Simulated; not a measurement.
# NaCrO2: structure and electronic properties, part 2 of 3

Aim: for NaCrO2, find the equilibrium cell, compute bands, density of states and charges and get the carriers' masses.

DFT PBE+U, scalar-relativistic, plane waves, PAW. Earlier steps stand in the parts before.

## Step 3: Full relaxation

input.yaml

```yaml
crystal:
  lattice:
    - [1.4954021916, 0.8633708578, 5.2541103959]
    - [-1.4954021916, 0.8633708578, 5.2541103959]
    - [0.0, -1.7267417157, 5.2541103959]
  atoms:
    - { symbol: Na, position: [0.5, 0.5, 0.5] }
    - { symbol: Cr, position: [0.0, 0.0, 0.0], spin: 2.76 }
    - { symbol: O, position: [0.26719628, 0.26719628, 0.26719628] }
    - { symbol: O, position: [0.73280372, 0.73280372, 0.73280372] }
basis:
  ecutwfc: 420
kpoints:
  mp_grid: { grid: [9, 9, 9] }
hamiltonian:
  xc: pbe
  hubbard: { sites: [{ species: Cr, l: d, u_eff: 3.7 }] }
scf:
  occupations: { method: gaussian, width: 0.02 }
output:
  forces: true
  stress: true
  eigenvalues: true
  populations: true
  write_density: true
  write_potential: true
  elf: true
  volumetric_format: npy
magnetization:
  spin_polarized: true
relax:
  adjacent_minimum: "off"
  f_tol: 0.005
  max_steps: 80
  cell: { stress_tol: 0.05 }
```

Started as:

```console
$ dft run input.yaml --threads 1 --pin off --max-ram 2560MiB --backend cpu --events-out ev --progress --plain --runs-dir out
```

Log:

```text
Warning: RAYON_NUM_THREADS=1 ignored (pool sized by the plan → 1); use --threads N
basis.fft_grid_basis auto: the FFT boxes are laid along the combinations [[1, -1, 0], [0, 1, 0], [0, -1, 1]] of the cell's own vectors, 2.991, 5.531 and 2.991 Å long. The dense box has 20×40×20 points. Along the cell's own vectors, as sized, it would have 40×40×40, 4.00 times as many. Of the 12 symmetry operations that the crystal satisfies within crystal.symmetry.tolerance (time reversal apart; of a slab, those that keep its plane) the dense box along the cell's own vectors carries 12, and the one as laid loses 8 of those. basis.fft_grid_basis: typed keeps the cell's own vectors: state it where this run's energies or levels are differenced outside the engine with another run's, or held beside a run that keeps those vectors. Those combinations have planes normal to reciprocal vector 3, as the cell's own vectors have. Each planar average written beside output.write_density, output.write_potential has a row for each plane of the box: 20. The volumetric files lie along those combinations, not along the cell's own vectors: a cube or XSF file states them, and fields.json those of NumPy files.
Na: projections on atomic orbitals take those of the free atom [He] 2s2 2p6 3s1, of charge +0.00 (hamiltonian.pseudopotentials.projection_atoms); the dataset's partial waves leave at most 1.8e-8 of an orbital's norm unspanned inside its sphere
Cr: projections on atomic orbitals take those of the free atom [Ne] 3s2 3p6 3d5 4s1, of charge +0.00 (hamiltonian.pseudopotentials.projection_atoms); the dataset's partial waves leave at most 7.0e-7 of an orbital's norm unspanned inside its sphere
O: projections on atomic orbitals take those of the free atom [He] 2s2 2p4, of charge +0.00 (hamiltonian.pseudopotentials.projection_atoms); the dataset's partial waves leave at most 1.9e-8 of an orbital's norm unspanned inside its sphere
Engine: dft, aarch64-unknown-linux-gnu
Pseudopotentials: kind: paw
Pseudopotential: Na, paw, valence charge 9, recommended cutoff 420 eV (normal), Na.paw
Pseudopotential: Cr, paw, valence charge 14, recommended cutoff 420 eV (normal), Cr.paw
Pseudopotential: O, paw, valence charge 6, recommended cutoff 420 eV (normal), O.paw
Functional definition: PBE
  parameter kappa = 0.804
  parameter beta = 0.06672455060314922
  exchange = pbe_x(kappa = kappa, mu = beta*pi^2/3)
  correlation = pbe_c(beta = beta)
Crystal: 4 atoms, lattice volume = 40.701 Å³
Basis set: ecut = 420 eV, 791 PW (Γ), FFT grids on a1−a2, a2, −a2+a3, exchange–correlation on 40×80×40 points (8 copies of the dense FFT grid, shifted against one another)
Bands: 23, of which v1, the nominal top of the filled ones, is band 18 counted from 1 (17 counted from 0)
Symmetry: 12 space group operations
Space group: R-3m (ITA 166), of the structure as read, at distance tolerance 3.4e-5 Å
Magnetic group: BNS 166.97 (UNI 1327), of the structure as read, at distance tolerance 3.4e-5 Å
k-points: 85 of 729
Non-local potential: Na, projectors of the file, l = 0: 3, l = 1: 2, l = 2: 1
Non-local potential: Cr, projectors of the file, l = 0: 3, l = 1: 2, l = 2: 3, l = 3: 1
Non-local potential: O, projectors of the file, l = 0: 2, l = 1: 2, l = 2: 1
PAW form: soft (Blöchl's): semilocal exchange-correlation on the pseudo side does not see the compensation charge
PAW one-centre angular grid: Na, 110 points (default); XC on 64 Gauss nodes
PAW one-centre angular grid: Cr, 590 points (default); XC on 64 Gauss nodes
PAW one-centre angular grid: O, 110 points (default); XC on 64 Gauss nodes
Initial density: superposition of atomic densities (chi_scale 0.1, normalization cell, long waves kept (reshape's long-wave potential 0.10 eV rms))
Starting moments: Σ|m| = 2.76 μB on 1 of 4 sites
Initial wavefunctions: pseudopotential atomic-orbital guess
Functional: x = pbe(κ = 0.804, μ = 0.2195149727645171), c = pbe(β = 0.06672455060314922)
SCF iter   1: F=—  HF=-5998.740616 eV  |F-HF|=—  |Δ(HF+E_count)|=         —  Δρ=6.21e-2 (↑5.61e-2 ↓6.21e-2)  dr2=2.27e0  dr2_m=7.53e-1  M=3.000 μB ∫|m|=3.328 μB  β_m=1.00  ethr=3.10e-3  ⟨swp⟩=5.0  Hψ=14820  notcnv=0
preconditioner: auto → none  [insulator: Δε(μ)=0.960 eV  Ē_g=16.622 eV  σ=0.020 eV  W_gap=1.00  n_scr=16 (ndim 8)  ℏωp=29.1 eV  f_vac=0.000  D(μ)=0.00/eV (n_scr^D=0)  ε∞_Penn≈4.1]
SCF iter   2: F=—  HF=-5998.893937 eV  |F-HF|=—  |Δ(HF+E_count)|=   1.53e-1  Δρ=2.72e-2 (↑2.72e-2 ↓2.10e-2)  dr2=4.12e-1  dr2_m=2.13e-2  M=3.000 μB ∫|m|=3.413 μB  β_m=1.00  ethr=3.10e-3  ⟨swp⟩=2.3  Hψ=8289  notcnv=0  defer=111
SCF iter   3: F=—  HF=-5999.181306 eV  |F-HF|=—  |Δ(HF+E_count)|=   2.87e-1  Δρ=1.56e-2 (↑1.56e-2 ↓1.18e-2)  dr2=2.06e-1  dr2_m=3.76e-3  M=3.000 μB ∫|m|=3.343 μB  β_m=0.30  ethr=1.18e-3  ⟨swp⟩=2.1  Hψ=6755  notcnv=0  defer=111
SCF iter   4: F=—  HF=-5999.384193 eV  |F-HF|=—  |Δ(HF+E_count)|=   2.03e-1  Δρ=7.03e-3 (↑7.03e-3 ↓5.84e-3)  dr2=2.19e-2  dr2_m=1.53e-3  M=3.000 μB ∫|m|=3.332 μB  β_m=1.00  ethr=5.88e-4  ⟨swp⟩=2.1  Hψ=6727  notcnv=0  defer=111
SCF iter   5: F=—  HF=-5999.496998 eV  |F-HF|=—  |Δ(HF+E_count)|=   1.13e-1  Δρ=3.20e-3 (↑3.20e-3 ↓2.35e-3)  dr2=3.84e-3  dr2_m=5.80e-4  M=3.000 μB ∫|m|=3.299 μB  β_m=0.30  ethr=6.26e-5  ⟨swp⟩=2.2  Hψ=7922  notcnv=0  defer=111
SCF iter   6: F=—  HF=-5999.552582 eV  |F-HF|=—  |Δ(HF+E_count)|=   5.56e-2  Δρ=1.68e-3 (↑1.68e-3 ↓1.16e-3)  dr2=2.82e-4  dr2_m=7.00e-4  M=3.000 μB ∫|m|=3.280 μB  β_m=0.30  ethr=1.10e-5  ⟨swp⟩=2.0  Hψ=7430  notcnv=0  defer=111
Mixer restart at iter 6: flushing history
spin-set hold released at iteration 6 (site moments contracting): the magnetisation degrees of freedom join the quasi-Newton model from the next iteration; the mixer history was flushed
SCF iter   7: F=—  HF=-5999.582243 eV  |F-HF|=—  |Δ(HF+E_count)|=   2.97e-2  Δρ=2.24e-3 (↑2.24e-3 ↓1.02e-3)  dr2=8.03e-4  dr2_m=9.59e-4  M=3.000 μB ∫|m|=3.262 μB  β_m=0.65  ethr=8.06e-7  ⟨swp⟩=2.0  Hψ=7232  notcnv=0  defer=111
SCF iter   8: F=—  HF=-5999.621224 eV  |F-HF|=—  |Δ(HF+E_count)|=   3.90e-2  Δρ=3.81e-3 (↑2.61e-3 ↓3.81e-3)  dr2=1.60e-2  dr2_m=3.07e-4  M=3.000 μB ∫|m|=3.210 μB  β_m=0.49  ethr=8.06e-7  ⟨swp⟩=3.0  Hψ=8979  notcnv=0  defer=111
Mixer restart at iter 8: flushing history
SCF iter   9: F=—  HF=-5998.710230 eV  |F-HF|=—  |Δ(HF+E_count)|=         —  Δρ=2.98e-3 (↑2.98e-3 ↓2.07e-3)  dr2=4.57e-4  dr2_m=2.31e-3  M=3.000 μB ∫|m|=3.174 μB  β_m=1.00  ethr=8.06e-7  ⟨swp⟩=2.5  Hψ=9155  notcnv=0  defer=120
Mixer restart at iter 9: flushing history
SCF iter  10: F=—  HF=-5999.619194 eV  |F-HF|=—  |Δ(HF+E_count)|=   9.09e-1  Δρ=1.42e-3 (↑1.42e-3 ↓8.90e-4)  dr2=2.21e-3  dr2_m=1.07e-4  M=3.000 μB ∫|m|=3.173 μB  β_m=0.49  ethr=1.43e-4  ⟨swp⟩=2.1  Hψ=5348  notcnv=0  defer=117
SCF iter  11: F=—  HF=-5999.619558 eV  |F-HF|=—  |Δ(HF+E_count)|=   3.65e-4  Δρ=1.77e-3 (↑1.77e-3 ↓1.21e-3)  dr2=3.61e-3  dr2_m=4.60e-5  M=3.000 μB ∫|m|=3.170 μB  β_m=0.49  ethr=6.32e-6  ⟨swp⟩=2.1  Hψ=7282  notcnv=0  defer=122
SCF iter  12: F=—  HF=-5999.618872 eV  |F-HF|=—  |Δ(HF+E_count)|=   6.86e-4  Δρ=4.11e-4 (↑4.11e-4 ↓2.05e-4)  dr2=5.99e-5  dr2_m=2.19e-5  M=3.000 μB ∫|m|=3.173 μB  β_m=0.59  ethr=6.32e-6  ⟨swp⟩=2.0  Hψ=5885  notcnv=0  defer=122
SCF iter  13: F=—  HF=-5999.618902 eV  |F-HF|=—  |Δ(HF+E_count)|=   2.99e-5  Δρ=1.41e-4 (↑1.41e-4 ↓5.56e-5)  dr2=6.37e-6  dr2_m=3.20e-6  M=3.000 μB ∫|m|=3.174 μB  β_m=0.61  ethr=1.71e-7  ⟨swp⟩=2.0  Hψ=5207  notcnv=0  defer=122
SCF iter  14: F=—  HF=-5999.618908 eV  |F-HF|=—  |Δ(HF+E_count)|=         —  Δρ=7.74e-5 (↑7.74e-5 ↓4.62e-5)  dr2=1.02e-6  dr2_m=1.18e-6  M=3.000 μB ∫|m|=3.175 μB  β_m=1.00  ethr=1.82e-8  ⟨swp⟩=2.0  Hψ=5232  notcnv=0  defer=122
Mixer restart at iter 14: flushing history
SCF iter  15: F=—  HF=-5998.812082 eV  |F-HF|=—  |Δ(HF+E_count)|=         —  Δρ=2.33e-2 (↑2.33e-2 ↓5.84e-5)  dr2=2.47e-1  dr2_m=5.08e-2  M=3.000 μB ∫|m|=3.452 μB  ethr=1.43e-4  ⟨swp⟩=1.9  Hψ=4961  notcnv=0  defer=119
Mixer restart at iter 15: flushing history
SCF iter  16: F=—  HF=-5999.618906 eV  |F-HF|=—  |Δ(HF+E_count)|=         —  Δρ=6.67e-5 (↑6.67e-5 ↓3.14e-5)  dr2=1.24e-6  dr2_m=6.27e-7  M=3.000 μB ∫|m|=3.174 μB  β_m=0.61  ethr=2.91e-9  ⟨swp⟩=5.1  Hψ=13763  notcnv=0  defer=121
SCF iter  17: F=—  HF=-5999.618907 eV  |F-HF|=—  |Δ(HF+E_count)|=   5.22e-7  Δρ=5.67e-5 (↑1.82e-5 ↓5.67e-5)  dr2=1.75e-6  dr2_m=1.99e-7  M=3.000 μB ∫|m|=3.175 μB  β_m=0.54  ethr=2.91e-9  ⟨swp⟩=2.0  Hψ=6885  notcnv=0  defer=121
SCF iter  18: F=—  HF=-5999.618907 eV  |F-HF|=—  |Δ(HF+E_count)|=   9.42e-8  Δρ=4.92e-5 (↑4.92e-5 ↓5.83e-6)  dr2=9.01e-7  dr2_m=2.59e-7  M=3.000 μB ∫|m|=3.175 μB  β_m=0.53  ethr=2.91e-9  ⟨swp⟩=2.0  Hψ=5395  notcnv=0  defer=121
SCF iter  19: F=—  HF=-5999.618907 eV  |F-HF|=—  |Δ(HF+E_count)|=   5.05e-8  Δρ=2.03e-5 (↑2.03e-5 ↓1.27e-5)  dr2=2.04e-7  dr2_m=5.49e-8  M=3.000 μB ∫|m|=3.175 μB  β_m=0.47  ethr=2.57e-9  ⟨swp⟩=2.0  Hψ=5524  notcnv=0  defer=121
SCF iter  20: F=-5999.618907 eV  HF=-5999.618907 eV  |F-HF|=8.45e-9  |Δ(HF+E_count)|=   1.21e-8  Δρ=6.09e-6 (↑6.09e-6 ↓3.29e-6)  dr2=1.37e-8  dr2_m=5.42e-9  M=3.000 μB ∫|m|=3.175 μB  ethr=2.86e-10  ⟨swp⟩=8.8  Hψ=20552  notcnv=0
SCF 1 converged in 20 iterations: F = -5999.618907 eV  dr2 = 1.37e-8
relax step   1: F+E_penalty+E_count = -5999.61890696 eV  Δ(F+E_penalty+E_count) = +0.000e0 eV  max|allowed force component| = 1.832e-1 eV/Å  Δτ_max = 0.0000 Å  P = +7.008 GPa  Ω = 40.701 Å³  (20 SCF iters, dr2 threshold 1.00e-7 eV, accepted)
[... 15 lines left out ...]
relax step   2: F+E_penalty+E_count = -5999.64490266 eV  Δ(F+E_penalty+E_count) = -2.600e-2 eV  max|allowed force component| = 8.217e-2 eV/Å  Δτ_max = 0.0053 Å  P = +2.889 GPa  Ω = 41.721 Å³  energy of the carried Pulay correction = -4.053e-3 eV  (7 SCF iters, dr2 threshold 4.00e-7 eV, accepted)
[... 13 lines left out ...]
relax step   3: F+E_penalty+E_count = -5999.64884413 eV  Δ(F+E_penalty+E_count) = -3.941e-3 eV  max|allowed force component| = 6.987e-3 eV/Å  Δτ_max = 0.0036 Å  P = +0.127 GPa  Ω = 42.508 Å³  energy of the carried Pulay correction = -7.112e-3 eV  (7 SCF iters, dr2 threshold 4.00e-7 eV, accepted)
[... 10 lines left out ...]
relax step   4: F+E_penalty+E_count = -5999.64873746 eV  Δ(F+E_penalty+E_count) = +1.067e-4 eV  max|allowed force component| = 2.015e-3 eV/Å  Δτ_max = 0.0008 Å  P = -0.009 GPa  Ω = 42.549 Å³  energy of the carried Pulay correction = -7.269e-3 eV  (5 SCF iters, dr2 threshold 1.24e-7 eV, accepted)
[... 13 lines left out ...]
relax step   5: F+E_penalty+E_count = -5999.65810072 eV  Δ(F+E_penalty+E_count) = -9.363e-3 eV  max|allowed force component| = 2.917e-4 eV/Å  Δτ_max = 0.0000 Å  P = +0.361 GPa  Ω = 42.549 Å³  stress off target by 4.24e-1 GPa  SCF on the basis re-selected at this cell (its energy is not comparable with the rows above)  (8 SCF iters)
[... 11 lines left out ...]
relax step   6: F+E_penalty+E_count = -5999.65778780 eV  Δ(F+E_penalty+E_count) = +3.129e-4 eV  max|allowed force component| = 6.103e-4 eV/Å  Δτ_max = 0.0013 Å  P = +0.025 GPa  Ω = 42.669 Å³  energy of the carried Pulay correction = -4.666e-4 eV  (5 SCF iters, dr2 threshold 4.00e-7 eV, accepted)
[... 10 lines left out ...]
relax step   7: F+E_penalty+E_count = -5999.65831757 eV  Δ(F+E_penalty+E_count) = -5.298e-4 eV  max|allowed force component| = 7.305e-4 eV/Å  Δτ_max = 0.0000 Å  P = +0.034 GPa  Ω = 42.669 Å³  stress off target by 4.47e-2 GPa  SCF on the basis re-selected at this cell (its energy is not comparable with the rows above)  (7 SCF iters)
basis re-selected at this cell: Δ(F+E_penalty+E_count) = -5.298e-4 eV, ΔP = +0.008 GPa vs the last step (what re-selecting the basis moved, of the pressure what is left beyond the Pulay correction that the steps carried, after the strain that the cell walked since its last selection, with what the two solves' SCF thresholds leave and, on support functions, any second-order correction that the steps lacked; it is no measure of the basis error at this ecutwfc). This SCF's stress stands 4.47e-2 GPa from its target on what of the cell is left free (relax.cell.stress_tol is 5.00e-2 GPa) and its largest allowed force component is 7.30e-4 eV/Å (relax.f_tol is 5.00e-3 eV/Å): within both
SCF converged after 7 iterations
Magnetization: 3.0000 μB (19.0000 up, 16.0000 down)
Absolute magnetization: 3.2204 μB (∫|ρ↑−ρ↓|, with the PAW one-centre terms)
Spin contamination: 0.0362 ħ² per cell (⟨S²⟩ above its minimum at these occupations)
Per-site moments (μB) at R_I (Å): [(-0.0004373150488529364, 0.9854841286748763), (2.5453456218489015, 0.8427151110947222), (-0.039207385124598516, 0.8427151110947222), (-0.03920738512459857, 0.8427151110947233)]
Free energy (F): -5999.658318 eV
Harris-Foulkes:  -5999.658318 eV  (|F-HF|=2.82e-11)
Internal energy: -5999.658318 eV  (E = F + TS)
E sigma→0 (E₀):  -5999.658318 eV
Fermi energy:    10.153778 eV
--- Per-component energies (eV) ---
  E_band       = -427.781781
  E_kinetic    = 811.560865
  E_local      = -3391.426500  (includes V_loc(G=0)·N_el)
  E_nonlocal   = 291.490907
  E_hartree    = 1315.149195
  E_xc         = -326.317613
  E_vxc        = -416.594413  (∫ρ·V_xc dr)
  E_hubbard    = 1.909561  (on-site DFT+U / exact-exchange correction)
  E_vhub       = -4.183110  (the Hubbard potential's part of the band-sum identity)
  E_paw        = -1774.334059  (= ΣΔE_a)
  E_vpaw       = -348.933040  (= ΣTr[D̂ρ^β])
  E_aug_tail   = 0.005108  (compensation charges beyond the density's cutoff)
  E_ewald      = -2927.695781
  E_smearing   = -0.000000  (= −TS)
  E_closure    = -0.000000  (closes the sum)
  Σ components = -5999.658318   (vs F -5999.658318, Δ=0.00e0)
--- Forces (eV/Å), atoms counted from 1 ---
  atom   1  Na     0.00000000    -0.00000000    -0.00000000
  atom   2  Cr     0.00000000     0.00000000    -0.00000000
  atom   3  O     -0.00000000    -0.00000000     0.00073049
  atom   4  O      0.00000000     0.00000000    -0.00073049
  max |Σ_I F_I| component: 1.73e-18 eV/Å
--- Stress (GPa, compression-positive) ---
        0.028253       0.000000      -0.000000
        0.000000       0.028253      -0.000000
       -0.000000      -0.000000       0.044660
  P = ⅓ Tr σ = 0.0337 GPa (0.337 kbar)
--- Band table (eV; the first three rows and the last of 170) ---
  k-point 0 ↑: bands = ["-63.5250", "-41.3541", "-34.8459", "-34.7825", "-34.7825", "-13.3145", "-13.2015", "-13.2015", "-9.2126", "-7.7457", "2.8135", "4.7327", "4.7327", "6.9248", "6.9248", "7.5628", "7.8317", "7.8317", "8.3002", "12.5870", "12.5870", "12.9320", "16.8282"]
  k-point 1 ↑: bands = ["-63.5218", "-41.3515", "-34.8432", "-34.7989", "-34.7861", "-13.3048", "-13.2309", "-13.2069", "-9.0872", "-7.7584", "3.0121", "4.4881", "4.8719", "6.4920", "6.5934", "7.5798", "7.7253", "8.0404", "8.4253", "12.2614", "12.5508", "13.5266", "17.3523"]
  k-point 2 ↑: bands = ["-63.5153", "-41.3446", "-34.8403", "-34.8356", "-34.7953", "-13.3040", "-13.2790", "-13.2207", "-8.7630", "-7.7895", "3.4931", "4.0652", "5.2560", "5.4749", "6.0779", "7.4115", "7.8372", "8.1819", "8.4717", "11.8095", "12.5037", "14.8278", "18.2214"]
  k-point 84 ↓: bands = ["-60.4095", "-41.3489", "-31.7856", "-31.7711", "-31.7252", "-13.3224", "-13.2310", "-13.2079", "-8.8849", "-7.9677", "5.1088", "5.2905", "5.8441", "6.8745", "7.2450", "7.5595", "13.0360", "13.2597", "13.6208", "13.7900", "14.2997", "15.5650", "16.7557"]
Occupation matrices written to <dir>
--- Relaxed structure (5 steps of the walk, 5 accepted, 2 SCFs on fresh bases) ---
  F+E_penalty+E_count = -5999.65831757 eV   max|allowed force component| = 7.305e-4 eV/Å   (the final SCF, on the basis selected at the relaxed cell)
  cell:  # Å, volume = 42.6690 Å³
    - [1.517990437616051, 0.8764121877679484, 5.345440296786208]
    - [-1.517990437616051, 0.8764121877679484, 5.345440296786208]
    - [-1.263722904351964e-33, -1.752824375586766, 5.345440296777868]
  atoms:
    - { symbol: Na, position: [0.5, 0.5, 0.49999999999999994] }
    - { symbol: Cr, position: [-2.063531389363306e-20, -2.0635313893633065e-20, -2.0635313892121803e-20] }
    - { symbol: O, position: [0.26789457416673335, 0.26789457416673335, 0.26789457416673335] }
    - { symbol: O, position: [0.7321054258332667, 0.7321054258332667, 0.7321054258332668] }
--- Löwdin populations: 4 sites ---
  site symbol       q [e]    m [muB]
     0     Na      8.2678     0.0150
     1     Cr     12.7266     3.0195
     2      O      6.9196    -0.0363
     3      O      6.9196    -0.0363
  spilling = 0.004757 (of n_electrons = 35.000000)
```

It took 1.7 min on 1 thread of Arm Neoverse V1, shared host; peak memory 0.5 GiB.

The steps of the relaxation:

```
step  energy from step 1 (eV/cell)  largest force component (eV/Å)  pressure (GPa)  volume (Å³)
   1                        0.0000                          0.1832            7.01        40.70
   2                       -0.0260                          0.0822            2.89        41.72
   3                       -0.0299                          0.0070            0.13        42.51
   4                       -0.0298                          0.0020           -0.01        42.55
   5                       -0.0392                          0.0003            0.36        42.55
   6                       -0.0389                          0.0006            0.03        42.67
   7                       -0.0394                          0.0007            0.03        42.67
```

Step 1 is the start. Steps 5, 7 each repeat the geometry before them on a plane-wave basis chosen anew, so the energy can jump there without any move.

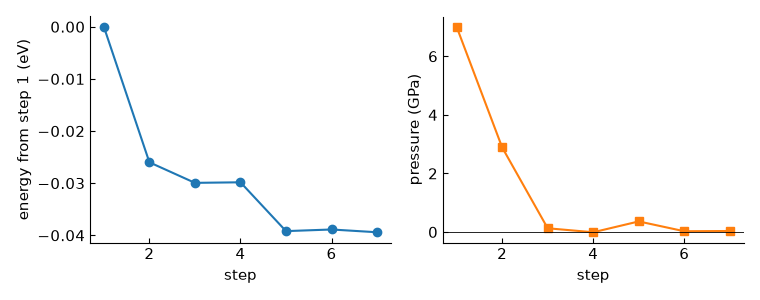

Energy and pressure along the relaxation.

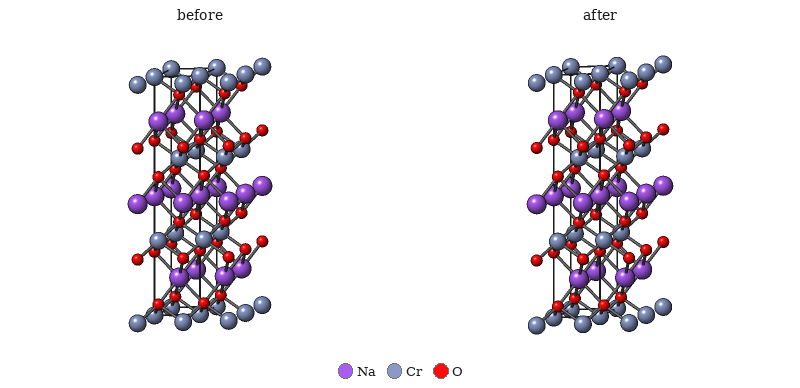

The structure before (left) and after (right) the relaxation, drawn at the same scale.

Lengths and angles in the start's conventional setting:

|  | before | after | change |
| --- | --- | --- | --- |
| a (Å) | 2.991 | 3.036 | +1.5 % |
| b (Å) | 2.991 | 3.036 | +1.5 % |
| c (Å) | 15.762 | 16.036 | +1.7 % |
| volume (Å³/atom) | 10.18 | 10.67 | +4.8 % |
| shortest distance (Å) | 2.017 | 2.043 | +1.3 % |
| space group (0.01 Å) | R-3m | R-3m | same |

Forces and stress were held to the start's 12 operations: a distortion of lower symmetry was not tested.

Per atom:

```tsv
atom	moment in the atom's sphere (μB)	Löwdin electrons
Na1	0.00	8.27
Cr2	2.55	12.73
O3	-0.04	6.92
O4	-0.04	6.92
```

The Löwdin counts miss 0.17 of the 35 electrons, which the atomic orbitals do not span, so they are no charges.

The maps below are laid out on this run's own conventional cell (a, b, c = 3.036, 3.036, 16.036 Å).

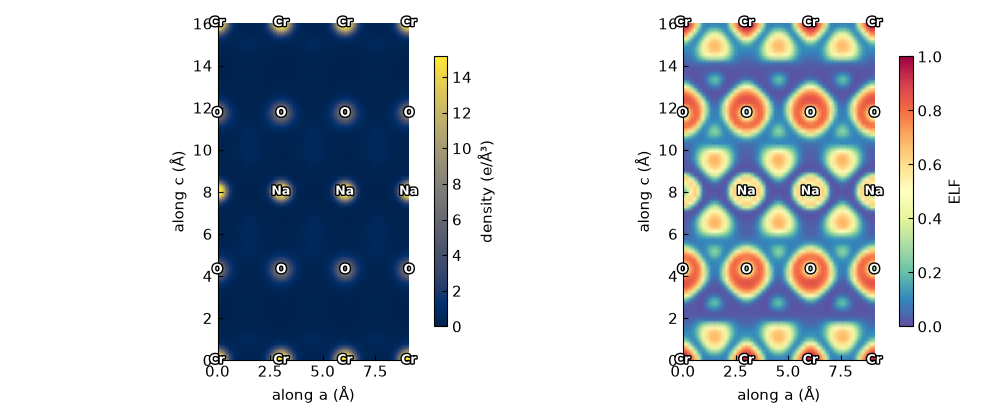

Density (left) and ELF (right) in a lattice plane of the grid's cell (edges 3.04 and 16.04 Å, at 0.000 of the third edge), which holds Na and Cr and O. Only atoms in the plane are labelled; the density scale stops at 15.15 e/Å³. Both are smooth fields of the valence electrons: close to the nuclei they are not physical.

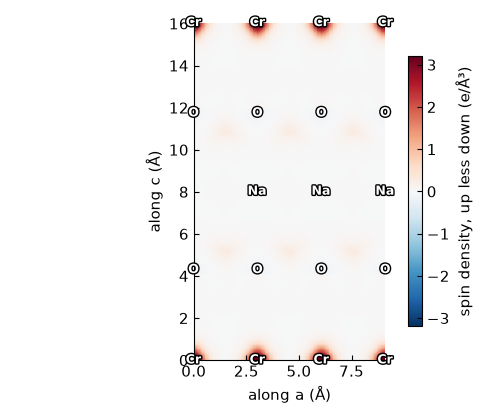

Spin density in a lattice plane of the grid's cell (edges 3.04 and 16.04 Å, at 0.000 of the third edge), which holds Na and Cr and O.

Outside the cores ELF peaks at 0.86 in the shell around O, 0.7 Å from O; 0.86 beside O, off the lines to its neighbours, 0.7 Å from O.

(Part 2 of 3 ends here.)
